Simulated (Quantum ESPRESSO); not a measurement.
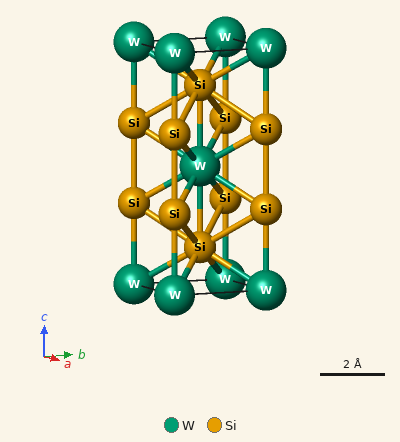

The input geometry (ball-and-stick view of the cell 2 times as large as that of the calculation, set on its symmetry axes, seen slightly off an axis). An atom can appear more than once, as a periodic image. Near neighbours in the periodic cell (some may lie outside the picture): W has 10 Si at 2.56 to 2.57 Å; Si has 5 Si at 2.54 to 2.58 Å and 5 W at 2.56 to 2.57 Å.

# Run report: WSi2, single-point calculation

WSi2 (3 atoms in the cell), computed with Kohn-Sham DFT of a periodic cell, LDA, GBRV 1.5 LDA, no spin polarisation (Quantum ESPRESSO 7.5).

The structure derives from an entry of the Crystallography Open Database. The volume is scaled by 0.94.

### The input
```
&CONTROL
  calculation = 'scf'
  prefix = 'pwscf'
  outdir = './tmp'
  pseudo_dir = './pseudo'
  tstress = .true.
  disk_io = 'nowf'
/
&SYSTEM
  ibrav = 0
  nat = 3
  ntyp = 2
  ecutwfc = 56
  ecutrho = 448
  nbnd = 18
  occupations = 'smearing'
  smearing = 'fd'
  degauss = 0.00367493
/
&ELECTRONS
  conv_thr = 6d-10
  electron_maxstep = 120
  mixing_beta = 0.5
/
ATOMIC_SPECIES
W    183.8400 w_lda_v1.2.uspp.F.UPF
Si    28.0850 si_lda_v1.uspp.F.UPF
CELL_PARAMETERS angstrom
  -1.5740969181    1.5740969181    3.8350306363
   1.5740969181   -1.5740969181    3.8350306363
   1.5740969181    1.5740969181   -3.8350306363
ATOMIC_POSITIONS crystal
W      0.0000000000    0.0000000000    0.0000000000
Si     0.6653000000    0.6653000000    0.0000000000
Si     0.3347000000    0.3347000000    0.0000000000
K_POINTS automatic
12 12 12 0 0 0
```

Launched with:
```bash
OMP_NUM_THREADS=1 mpirun -n 2 pw.x -nk 2 -in pw.in > pw.out
```

### The program's output
```
This program is part of the open-source Quantum ESPRESSO suite
     for quantum simulation of materials; please cite
         "P. Giannozzi et al., J. Phys.:Condens. Matter 21 395502 (2009);
         "P. Giannozzi et al., J. Phys.:Condens. Matter 29 465901 (2017);
         "P. Giannozzi et al., J. Chem. Phys. 152 154105 (2020);
          URL
     in publications or presentations arising from this work. More details at

     Message from routine setup:
     using ibrav=0 with symmetry is DISCOURAGED, use correct ibrav instead

     K-points division:     npool     =       2
     Subspace diagonalization in iterative solution of the eigenvalue problem:
     a serial algorithm will be used

     G-vector sticks info
     --------------------
     sticks:   dense  smooth     PW     G-vecs:    dense   smooth      PW
     Sum        2169    1075    389                41017    14463    3125

     Using Slab Decomposition

     bravais-lattice index     =            0
     lattice parameter (alat)  =       8.3796  a.u.
     unit-cell volume          =     256.5006 (a.u.)^3
     number of atoms/cell      =            3
     number of atomic types    =            2
     number of electrons       =        22.00
     number of Kohn-Sham states=           18
     kinetic-energy cutoff     =      56.0000  Ry
     charge density cutoff     =     448.0000  Ry
     scf convergence threshold =      6.0E-10
     mixing beta               =       0.5000
     number of iterations used =            8  plain     mixing
     Exchange-correlation= SLA  PZ   NOGX NOGC
                           (   1   1   0   0   0   0   0)

     celldm(1)=   8.379614  celldm(2)=   0.000000  celldm(3)=   0.000000
     celldm(4)=   0.000000  celldm(5)=   0.000000  celldm(6)=   0.000000

     crystal axes: (cart. coord. in units of alat)
               a(1) = (  -0.354982   0.354982   0.864856 )
               a(2) = (   0.354982  -0.354982   0.864856 )
               a(3) = (   0.354982   0.354982  -0.864856 )

     reciprocal axes: (cart. coord. in units 2 pi/alat)
               b(1) = ( -0.000000  1.408522  0.578131 )
               b(2) = (  1.408522 -0.000000  0.578131 )
               b(3) = (  1.408522  1.408522  0.000000 )

     PseudoPot. # 1 for W  read from file:
     w_lda_v1.2.uspp.F.UPF
     Pseudo is Ultrasoft + core correction, Zval = 14.0
     Generated by new atomic code, or converted to UPF format
     Using radial grid of  923 points,  8 beta functions with:
                l(1) =   0
                l(2) =   0
                l(3) =   0
                l(4) =   1
                l(5) =   1
                l(6) =   2
                l(7) =   2
                l(8) =   3
     Q(r) pseudized with  6 coefficients,  rinner =    1.350   1.350   1.350
                                                       1.350   1.350   1.350
                                                       1.350

     PseudoPot. # 2 for Si read from file:
     si_lda_v1.uspp.F.UPF
     Pseudo is Ultrasoft + core correction, Zval =  4.0
     Generated by new atomic code, or converted to UPF format
     Using radial grid of  899 points,  6 beta functions with:
                l(1) =   0
                l(2) =   0
                l(3) =   1
                l(4) =   1
                l(5) =   2
                l(6) =   2
     Q(r) pseudized with  8 coefficients,  rinner =    0.900   0.900   0.900
                                                       0.900   0.900

     atomic species   valence    mass     pseudopotential
     W                14.00   183.84000     W ( 1.00)
     Si                4.00    28.08500     Si( 1.00)

     16 Sym. Ops., with inversion, found

   Cartesian axes

     site n.     atom                  positions (alat units)
         1        W      tau(   1) = (   0.0000000   0.0000000   0.0000000  )
         2        Si     tau(   2) = (   0.0000000   0.0000000   1.1507771  )
         3        Si     tau(   3) = (   0.0000000   0.0000000   0.5789345  )

     number of k points=   163  Fermi-Dirac smearing, width (Ry)=  0.0037

     Number of k-points >= 100: set verbosity='high' to print them.

     Dense  grid:    41017 G-vectors     FFT dimensions: (  60,  60,  60)

     Smooth grid:    14463 G-vectors     FFT dimensions: (  40,  40,  40)

     Initial potential from superposition of free atoms

     starting charge      21.8985, renormalised to      22.0000

     negative rho (up, down):  5.980E-02 0.000E+00
     Starting wfcs are   21 randomized atomic wfcs

     Self-consistent Calculation

     iteration #  1     ecut=    56.00 Ry     beta= 0.50
     Davidson diagonalization with overlap
     ethr =  1.00E-02,  avg # of iterations =  4.4

     Threshold (ethr) on eigenvalues was too large:
     Diagonalizing with lowered threshold

     Davidson diagonalization with overlap
     ethr =  1.81E-04,  avg # of iterations =  2.7

     negative rho (up, down):  6.243E-02 0.000E+00

     total energy              =    -178.58837835 Ry
     estimated scf accuracy    <       0.04109374 Ry

     iteration #  2     ecut=    56.00 Ry     beta= 0.50
     Davidson diagonalization with overlap
     ethr =  1.87E-04,  avg # of iterations =  1.6

     negative rho (up, down):  6.465E-02 0.000E+00

     total energy              =    -178.58884837 Ry
     estimated scf accuracy    <       0.00696175 Ry

     iteration #  3     ecut=    56.00 Ry     beta= 0.50
     Davidson diagonalization with overlap
     ethr =  3.16E-05,  avg # of iterations =  2.3

     negative rho (up, down):  6.527E-02 0.000E+00

     total energy              =    -178.58936914 Ry
     estimated scf accuracy    <       0.00243459 Ry

     iteration #  4     ecut=    56.00 Ry     beta= 0.50
     Davidson diagonalization with overlap
     ethr =  1.11E-05,  avg # of iterations =  2.2

     negative rho (up, down):  6.554E-02 0.000E+00

     total energy              =    -178.58980220 Ry
     estimated scf accuracy    <       0.00007384 Ry

     iteration #  5     ecut=    56.00 Ry     beta= 0.50
     Davidson diagonalization with overlap
     ethr =  3.36E-07,  avg # of iterations =  4.1

     negative rho (up, down):  6.541E-02 0.000E+00

     total energy              =    -178.58982503 Ry
     estimated scf accuracy    <       0.00000498 Ry

     iteration #  6     ecut=    56.00 Ry     beta= 0.50
     Davidson diagonalization with overlap
     ethr =  2.26E-08,  avg # of iterations =  2.4

     negative rho (up, down):  6.538E-02 0.000E+00

     total energy              =    -178.58982573 Ry
     estimated scf accuracy    <       0.00000010 Ry

     iteration #  7     ecut=    56.00 Ry     beta= 0.50
     Davidson diagonalization with overlap
     ethr =  4.35E-10,  avg # of iterations =  3.9

     negative rho (up, down):  6.536E-02 0.000E+00

     total energy              =    -178.58982576 Ry
     estimated scf accuracy    <          6.8E-09 Ry

     iteration #  8     ecut=    56.00 Ry     beta= 0.50
     Davidson diagonalization with overlap
     ethr =  3.08E-11,  avg # of iterations =  2.2

     negative rho (up, down):  6.536E-02 0.000E+00

     End of self-consistent calculation

     Number of k-points >= 100: set verbosity='high' to print the bands.

     the Fermi energy is    17.6834 ev

!    total energy              =    -178.58982576 Ry
     estimated scf accuracy    <          1.0E-10 Ry
     smearing contrib. (-TS)   =      -0.00013119 Ry
     internal energy E=F+TS    =    -178.58969457 Ry

     The total energy is F=E-TS. E is the sum of the following terms:
     one-electron contribution =     -26.85356397 Ry
     hartree contribution      =      26.41352128 Ry
     xc contribution           =     -50.26180093 Ry
     ewald contribution        =    -127.88785094 Ry

     convergence has been achieved in   8 iterations

     Computing stress (Cartesian axis) and pressure

     negative rho (up, down):  6.536E-02 0.000E+00
          total   stress  (Ry/bohr**3)                   (kbar)     P=       99.02
   0.00062690  -0.00000000   0.00000000           92.22       -0.00        0.00
   0.00000000   0.00062690   0.00000000            0.00       92.22        0.00
   0.00000000  -0.00000000   0.00076559            0.00       -0.00      112.62

=------------------------------------------------------------------------------=
   JOB DONE.
=------------------------------------------------------------------------------=
```

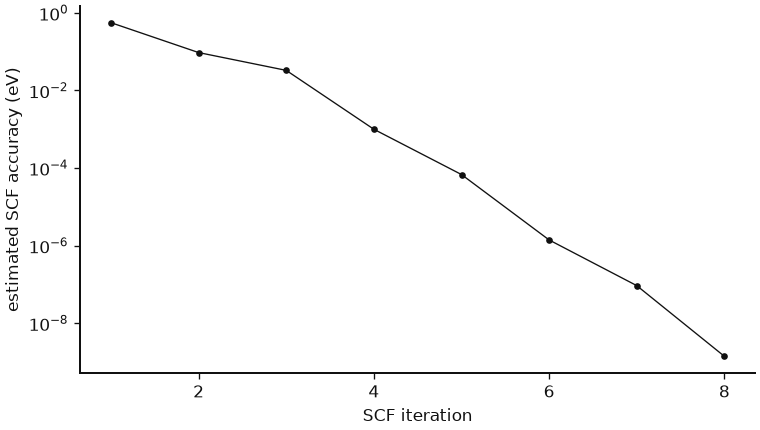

Convergence of the self-consistent field: estimated SCF accuracy against the iteration. The field takes 8 iterations in all.

### Results in brief

```csv
quantity,value
outcome,converged
space group (tolerance 0.01 Å),I4/mmm (139)
electrons treated,22
free energy,−2429.8384 eV
Fermi energy,17.683 eV
gap on the k-point mesh,none (metallic)
pressure,9.90 GPa
hardware,"2 threads of Intel Xeon (Sapphire Rapids), 16 GiB of memory available, shared host"
wall time,47 s (CPU time 93 s)
peak memory,0.48 GiB
```

Notes on the run: negative rho. Spin–orbit coupling is left out, which matters for W. The cell is under a pressure of 9.9 GPa at this level, so it is not at its volume of zero pressure.
